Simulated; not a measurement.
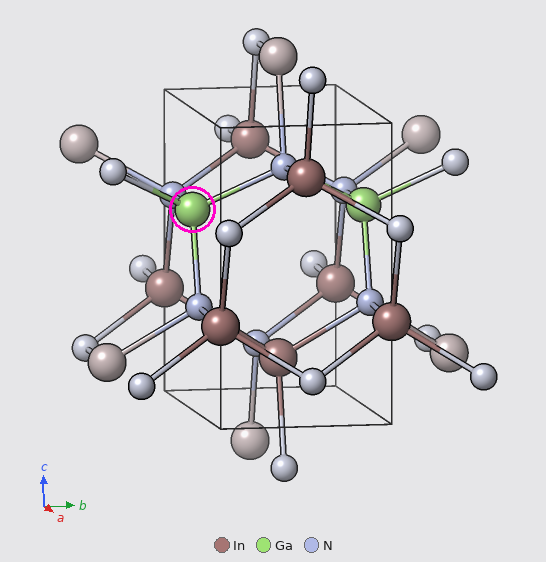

The figure gives a ball-and-stick picture of the atoms, viewed slightly off an axis. The edges of the conventional unit cell are marked. Periodic images bonded to atoms of the box are shown as well, in fainter colours.

The box has a = 5.592 Å, b = 3.446 Å, c = 6.004 Å, α = 90.00°, β = 90.09°, γ = 90.00°.

Pairs joined by sticks: Ga–N up to 2.47 Å, In–N up to 2.71 Å (cut-off distances).

Question: Count the atoms and give the formula.

Answer: In$_{3}$GaN$_{4}$. The cell holds 3 In, 1 Ga, 4 N, counting shared atoms by their share.

Question: Describe the circled atom and its bonds.

Answer: It is the only gallium atom in the cell, bonded to four N in a tetrahedral arrangement at about 1.9 to 2.0 Å.

Question: Which space group does it belong to?

Answer: Pm (No. 6).

Question: To which atoms is each In bonded?

Answer: Four N in a distorted tetrahedral arrangement at about 2.1 to 2.2 Å.

Question: Describe the bonded network.

Answer: The bonds build a three-dimensional framework.

Question: State the coordination numbers.

Answer: Coordination numbers from the bonds drawn: N 4.

The cell started as a structure listed in the Materials Project, with elements exchanged, so it need not be a known form of the compound. The picture shows the end point of a geometry optimisation with DFT r2SCAN, scalar-relativistic, plane waves, PAW.

The r2SCAN cell relaxation behind this (8 atoms in its input) needed 2.5 min of wall time on 2 threads of virtual AMD Turin (Zen 5), with a peak memory of 1 GiB. Command: `dft run input.yaml --threads 2 --pin off --max-ram 5120MiB --backend cpu --events-out ev --progress --plain --runs-dir out`. The host was shared, and the program was a development build.
